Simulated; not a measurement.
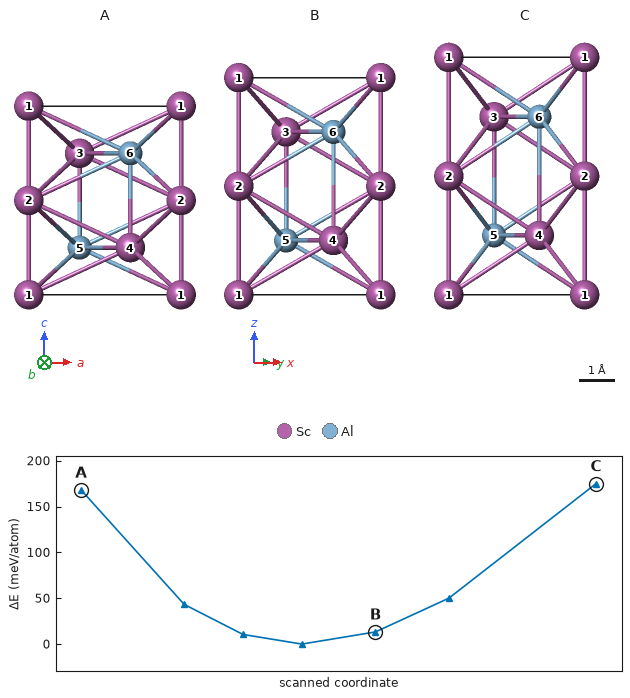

A scan of a crystal of Sc$_{2}$Al (P6_3/mmc) along one coordinate. x, y and z are the Cartesian axes of the input. Style: ball-and-stick. Shown: the cell of the calculation, along the b axis.

Method: DFT r2SCAN, scalar-relativistic, plane waves, PAW. Set-up: plane-wave cutoff 500 eV; k-point mesh 12 × 12 × 10; occupations gaussian; smearing width 0.15 eV; no spin polarisation. Energies (free energies at the smearing named) are counted from the relaxed crystal.

Question: Which coordinate changes from frame to frame?

Answer: The ratio of the cell's length along z to its lengths across, counted as 1 for the reference, is changed at fixed volume (a c/a path), with the atoms kept at their fractional coordinates. In the frames the relative ratio is 0.85 (A), 1.05 (B), 1.20 (C). Of the computed points the lowest is at the relative ratio 1.00, 0.0 meV/atom. The end points stand at 167.9 meV/atom (0.85) and 175.0 meV/atom (1.20). The distortion keeps the space group P6_3/mmc. At the relative ratio 1.20 the cell of the drawing goes a 4.888 → 4.600 Å, b 4.888 → 4.600 Å, c 6.163 → 6.960 Å.

Run times: 7 of the runs behind this (r2SCAN single point; inputs of 6 atoms) needed 98 s to 2.1 min of wall time each (median 1.7 min), on one thread of Intel Xeon at 2.5 GHz (Skylake/Cascade Lake). The hosts were shared with other jobs. The program was a development build.
